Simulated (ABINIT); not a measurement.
**Run report: SnSe, optical-spectrum calculation (part 1 of 2)**

System: SnSe (Fm-3m, 2 atoms in the cell).
Method: Kohn-Sham DFT of a periodic cell, LDA, PseudoDojo NC SR LDA v0.4.1 standard, no spin polarisation (ABINIT 10.8.3).

The structure derives from an entry of the Crystallography Open Database.

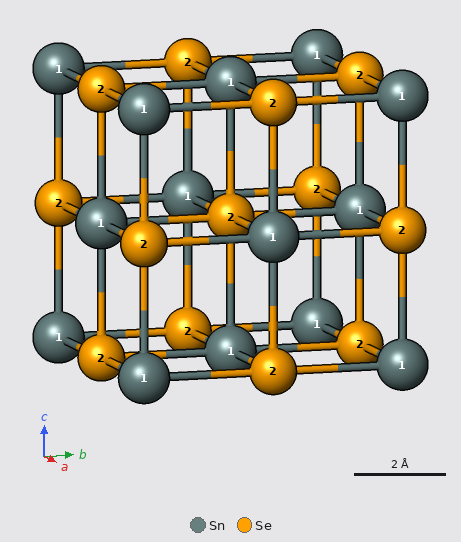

Fig. 1: The structure (ball-and-stick view of the cell 4 times as large as that of the calculation, set on its symmetry axes, seen slightly off an axis; atoms are numbered from 1 in the order of the input).

The input
```
# Datasets
ndtset 3

# Pseudopotentials
pp_dirpath "./"
pseudos "Sn.upf, Se.upf"

# Structure
acell 4.2567828227 4.2567828227 4.2567828227 Angstrom
rprim
     0.0000000000     0.7071067812     0.7071067812
     0.7071067812     0.0000000000     0.7071067812
     0.7071067812     0.7071067812     0.0000000000
ntypat 2
znucl 50 34
natom 2
typat 1 2
xred
            0.0            0.0            0.0
            1/2            1/2            1/2

# Plane-wave basis
ecut 1088.455450 eV

# k points
ngkpt 6 6 6
nshiftk 4
shiftk
     0.5000000000     0.5000000000     0.5000000000
     0.5000000000     0.0000000000     0.0000000000
     0.0000000000     0.5000000000     0.0000000000
     0.0000000000     0.0000000000     0.5000000000
istwfk *1

# Exchange and correlation
ixc 7

# Bands and occupations
occopt 1

# SCF cycle
nstep 80
diemac 6.0

# Output
iomode 3
prteig 0
prtebands 0

# Dataset 1: ground state
nband1 15
tolvrs1 1.0e-12
prtden1 1
prtwf1 0
kptopt1 1

# Dataset 2: empty bands at fixed density
iscf2 -2
getden2 1
nband2 27
nbdbuf2 4
tolwfr2 1.0e-12
nstep2 120
prtden2 0
kptopt2 1

# Dataset 3: wave functions and velocity matrix elements in the full zone
optdriver3 8
wfk_task3 "wfk_optics_fullbz"
getwfk3 2
nband3 23
kptopt3 1
prtevk3 1
inclvkb3 2
```

File optic.abi
```
&FILES
 ddkfile_1 = 'runo_DS3_1_EVK.nc',
 ddkfile_2 = 'runo_DS3_2_EVK.nc',
 ddkfile_3 = 'runo_DS3_3_EVK.nc',
 wfkfile = 'runo_DS3_WFK.nc'
/
&PARAMETERS
 broadening = 0.003675,
 domega = 0.002,
 maxomega = 0.8,
 scissor = 0.018375,
 tolerance = 0.002
/
&COMPUTATIONS
 num_lin_comp = 1,
 lin_comp = 11,
 num_nonlin_comp = 0
/
```

Run on 1 thread of Arm Neoverse V2, 24 GiB of memory available, shared host.

Run as:
```bash
abinit run.abi > log 2>&1
optic optic.abi > optic.log 2>&1
```

What the program printed
```
.Version 10.8.3 of ABINIT
 DATASET    1 : space group Fm -3 m (#225); Bravais cF (face-center cubic)
================================================================================
 Values of the parameters that define the memory need for DATASET  1.
     intxc =       0    ionmov =       0      iscf =       7    lmnmax =       6
     lnmax =       6     mgfft =      48  mpssoang =       3    mqgrid =    3001
     natom =       2  nloc_mem =       1    nspden =       1   nspinor =       1
    nsppol =       1      nsym =      48    n1xccc =    2501    ntypat =       2
    occopt =       1   xclevel =       1
       mpw =        4467          nfft =      110592          nkpt =          28
================================================================================
================================================================================

 DATASET    2 : space group Fm -3 m (#225); Bravais cF (face-center cubic)
================================================================================
 Values of the parameters that define the memory need for DATASET  2.
     intxc =       0    ionmov =       0      iscf =      -2    lmnmax =       6
     lnmax =       6     mgfft =      48  mpssoang =       3    mqgrid =    3001
     natom =       2  nloc_mem =       1    nspden =       1   nspinor =       1
    nsppol =       1      nsym =      48    n1xccc =    2501    ntypat =       2
    occopt =       1   xclevel =       1
       mpw =        4467          nfft =      110592          nkpt =          28
================================================================================
================================================================================

 DATASET    3 : space group Fm -3 m (#225); Bravais cF (face-center cubic)
================================================================================
 Values of the parameters that define the memory need for DATASET  3.
     intxc =       0    ionmov =       0      iscf =       7    lmnmax =       6
     lnmax =       6     mgfft =      48  mpssoang =       3    mqgrid =    3001
     natom =       2  nloc_mem =       1    nspden =       1   nspinor =       1
    nsppol =       1      nsym =      48    n1xccc =    2501    ntypat =       2
    occopt =       1   xclevel =       1
       mpw =        4467          nfft =      110592          nkpt =          28
================================================================================
================================================================================

--------------------------------------------------------------------------------
------------- Echo of variables that govern the present computation ------------
--------------------------------------------------------------------------------
 -outvars: echo values of preprocessed input variables --------
            acell      8.0441537124E+00  8.0441537124E+00  8.0441537124E+00 Bohr
              amu      1.18710000E+02  7.89600000E+01
           diemac      6.00000000E+00
             ecut      4.00000000E+01 Hartree
           getden1          0
           getden2          1
           getden3          0
           getwfk1          0
           getwfk2          0
           getwfk3          2
             iscf1          7
             iscf2         -2
             iscf3          7
              ixc           7
           jdtset        1    2    3
         kptrlatt        6   -6    6     -6    6    6     -6   -6    6
          kptrlen      6.82569077E+01
            natom           2
            nband1         15
            nband2         27
            nband3         23
           nbdbuf1          0
           nbdbuf2          4
           nbdbuf3          0
           ndtset           3
            ngfft          48      48      48
             nkpt          28
            nstep1         80
            nstep2        120
            nstep3         80
             nsym          48
           ntypat           2
        optdriver1          0
        optdriver2          0
        optdriver3          8
           prtden1          1
           prtden2          0
           prtden3          1
        prtebands           0
           prteig           0
           prtevk1          0
           prtevk2          0
           prtevk3          1
            prtwf1          0
            prtwf2          1
            prtwf3          1
            rprim      0.0000000000E+00  7.0710678120E-01  7.0710678120E-01
                       7.0710678120E-01  0.0000000000E+00  7.0710678120E-01
                       7.0710678120E-01  7.0710678120E-01  0.0000000000E+00
           shiftk      5.00000000E-01  5.00000000E-01  5.00000000E-01
          spgroup         225
           tolvrs1     1.00000000E-12
           tolvrs2     0.00000000E+00
           tolvrs3     0.00000000E+00
           tolwfr1     0.00000000E+00
           tolwfr2     1.00000000E-12
           tolwfr3     0.00000000E+00
            typat      1  2
         wfk_task1          0
         wfk_task2          0
         wfk_task3          7
           xangst      0.0000000000E+00  0.0000000000E+00  0.0000000000E+00
                       3.0100000000E+00  3.0100000000E+00  3.0100000000E+00
            xcart      0.0000000000E+00  0.0000000000E+00  0.0000000000E+00
                       5.6880756390E+00  5.6880756390E+00  5.6880756390E+00
             xred      0.0000000000E+00  0.0000000000E+00  0.0000000000E+00
                       5.0000000000E-01  5.0000000000E-01  5.0000000000E-01
            znucl       50.00000   34.00000

================================================================================

 chkinp: Checking input parameters for consistency, jdtset=   1.

 chkinp: Checking input parameters for consistency, jdtset=   2.

 chkinp: Checking input parameters for consistency, jdtset=   3.

================================================================================
== DATASET  1 ==================================================================

--- !DatasetInfo
iteration_state: {dtset: 1, }
dimensions: {natom: 2, nkpt: 28, mband: 15, nsppol: 1, nspinor: 1, nspden: 1, mpw: 4467, }
cutoff_energies: {ecut:  40.0, pawecutdg:  -1.0, }
electrons: {nelect:   3.00000000E+01, charge:   0.00000000E+00, occopt:   1.00000000E+00, tsmear:   1.00000000E-02, }
meta: {optdriver: 0, ionmov: 0, optcell: 0, iscf: 7, paral_kgb: 0, }
...

 Exchange-correlation functional for the present dataset will be:
  LDA: Perdew-Wang 92 LSD fit to Ceperley-Alder data - ixc=7
  J.P.Perdew and Y.Wang, PRB 45, 13244 (1992)

 Real(R)+Recip(G) space primitive vectors, cartesian coordinates (Bohr,Bohr^-1):
 R(1)=  0.0000000  5.6880756  5.6880756  G(1)= -0.0879032  0.0879032  0.0879032
 R(2)=  5.6880756  0.0000000  5.6880756  G(2)=  0.0879032 -0.0879032  0.0879032
 R(3)=  5.6880756  5.6880756  0.0000000  G(3)=  0.0879032  0.0879032 -0.0879032
 Unit cell volume ucvol=  3.6806632E+02 bohr^3
 Angles (23,13,12)=  6.00000000E+01  6.00000000E+01  6.00000000E+01 degrees

 getcut: wavevector=  0.0000  0.0000  0.0000  ngfft=  48  48  48
         ecut(hartree)=     40.000   => boxcut(ratio)=   2.09588

--- Pseudopotential description ------------------------------------------------
- pspini: atom type   1  psp file is ./Sn.upf
  50.00000  14.00000  180309                  znucl, zion, pspdat
12 -1012 2 -1 1608                            pspcod,pspxc,lmax,lloc,mmax
     nproj     2     2     2

- pspini: atom type   2  psp file is ./Se.upf
  34.00000  16.00000  180309                  znucl, zion, pspdat
12 -1012 2 -1 1198                            pspcod,pspxc,lmax,lloc,mmax
     nproj     2     2     2

   1.82573548E+03                                ecore*ucvol(ha*bohr**3)
--------------------------------------------------------------------------------

================================================================================

--- !BeginCycle
iteration_state: {dtset: 1, }
solver: {iscf: 7, nstep: 80, nline: 4, wfoptalg: 0, }
tolerances: {tolvrs: 1.00E-12, }
...

     iter   Etot(hartree)      deltaE(h)  residm     vres2
 ETOT  1  -195.99298293823    -1.960E+02 1.137E+00 1.496E+03
 ETOT  2  -199.57854630572    -3.586E+00 1.012E-01 1.847E+03
 ETOT  3  -199.76061799620    -1.821E-01 7.680E-02 2.686E+02
 ETOT  4  -199.77008838489    -9.470E-03 7.997E-03 2.062E+02
 ETOT  5  -199.78711599788    -1.703E-02 6.811E-04 3.937E+01
 ETOT  6  -199.78863156398    -1.516E-03 4.268E-04 1.994E+01
 ETOT  7  -199.78992581926    -1.294E-03 2.125E-05 7.214E+00
 ETOT  8  -199.79064518968    -7.194E-04 1.748E-05 3.176E-02
 ETOT  9  -199.79064949609    -4.306E-06 1.080E-06 5.741E-04
 ETOT 10  -199.79064963020    -1.341E-07 9.763E-08 1.618E-06
 ETOT 11  -199.79064963851    -8.316E-09 2.989E-08 1.141E-06
 ETOT 12  -199.79064964007    -1.554E-09 3.080E-09 2.248E-08
 ETOT 13  -199.79064964033    -2.589E-10 1.066E-09 6.083E-09
 ETOT 14  -199.79064964037    -4.931E-11 1.344E-10 2.354E-09
 ETOT 15  -199.79064964038    -8.839E-12 5.470E-11 1.385E-11
 ETOT 16  -199.79064964039    -1.819E-12 6.663E-12 1.367E-11
 ETOT 17  -199.79064964040    -1.174E-11 2.756E-12 2.830E-12
 ETOT 18  -199.79064964039     2.274E-12 3.409E-13 2.129E-13

 At SCF step   18       vres2   =  2.13E-13 < tolvrs=  1.00E-12 =>converged.

 Cartesian components of stress tensor (hartree/bohr^3)
  sigma(1 1)=  1.11936364E-04  sigma(3 2)=  0.00000000E+00
  sigma(2 2)=  1.11936364E-04  sigma(3 1)=  0.00000000E+00
  sigma(3 3)=  1.11936364E-04  sigma(2 1)=  0.00000000E+00
```
